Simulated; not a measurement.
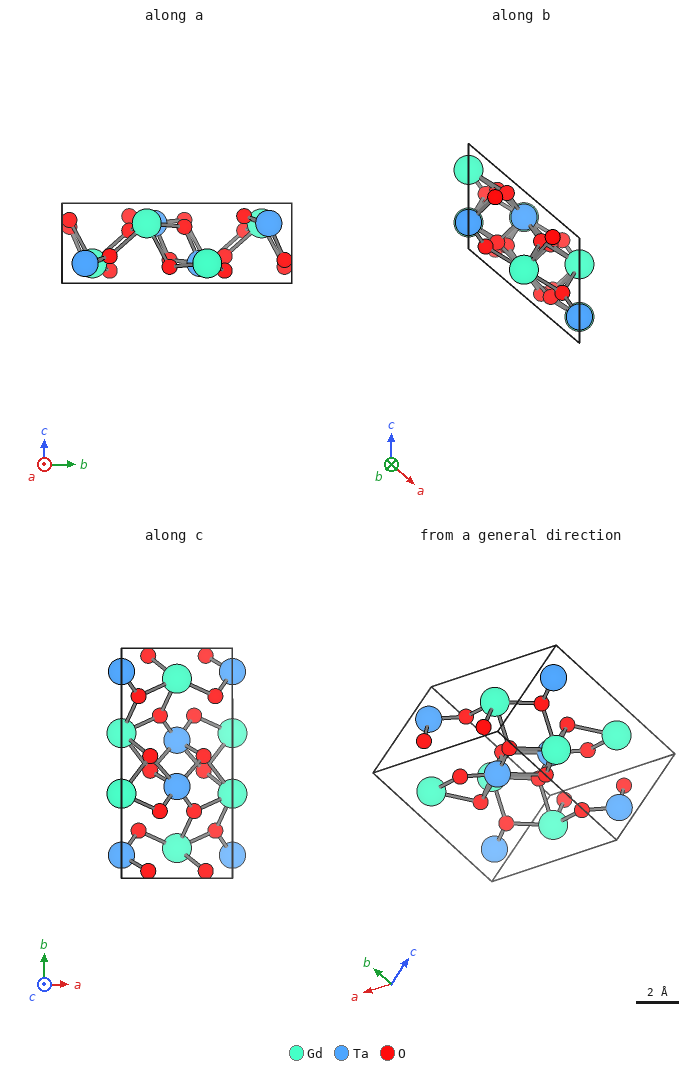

Shown here is a ball-and-stick view of the crystal, taken along the a axis, along the b axis, along the c axis and from a general direction. The edges of the conventional unit cell are marked.

Edges and angles: a = 7.102 Å, b = 11.205 Å, c = 5.123 Å, α = 90.00°, β = 130.40°, γ = 90.00°.

The bonds drawn are Gd–O up to 2.98 Å, O–Ta up to 2.41 Å (cut-off distances).

### Count the atoms and give the formula.

GdTaO₄. The cell holds 4 Gd, 4 Ta, 16 O, counting shared atoms by their share.

### Identify the Bravais lattice.

Base-centred monoclinic.

The model was built from a structure listed in the Materials Project. This is the structure after a relaxation with DFT PBE, scalar-relativistic, plane waves, PAW.

Run time: a run of the PBE cell relaxation behind this (12 atoms in its input) took 2.3 min on 4 threads of Arm Neoverse V1, with a peak memory of 1.4 GiB. The host was shared with other jobs. The program was a development build.
